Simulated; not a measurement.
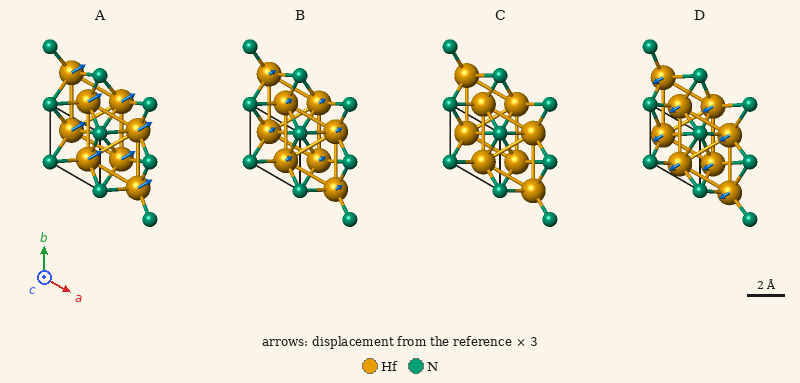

Frames of a one-coordinate scan of solid HfN (P6_3/mmc). The picture is a ball-and-stick view of the cell of the calculation, repeated 2 × 2 × 2 with one cell outlined, seen along the c axis. Blue arrows: displacements from the reference.

Computed with DFT PBEsol, scalar-relativistic, plane waves, PAW. Settings: plane-wave cutoff 420 eV; k-point mesh 18 × 18 × 10; occupations gaussian; smearing width 0.15 eV; no spin polarisation. Energies (free energies at the smearing named) are counted from the relaxed crystal.

### What is being scanned?

The whole Hf sublattice is shifted rigidly, towards the nearest copy of atom 1 (Hf) at 3.128 Å, all else fixed. In the frames the displacement is −0.30 Å (A), −0.15 Å (B), 0.00 Å (C), 0.225 Å (D). Their energies are 963 meV/cell, 234 meV/cell, 0 meV/cell, 532 meV/cell.

Run times: 5 of the runs behind this (PBEsol single point; inputs of 4 atoms) needed 30 to 76 s of wall time each (median 68 s), on 1 to 2 threads of AMD EPYC (Zen 3) or Intel Xeon Platinum 8375C (Ice Lake). The hosts were shared, so the times are rough. The program was a development build.
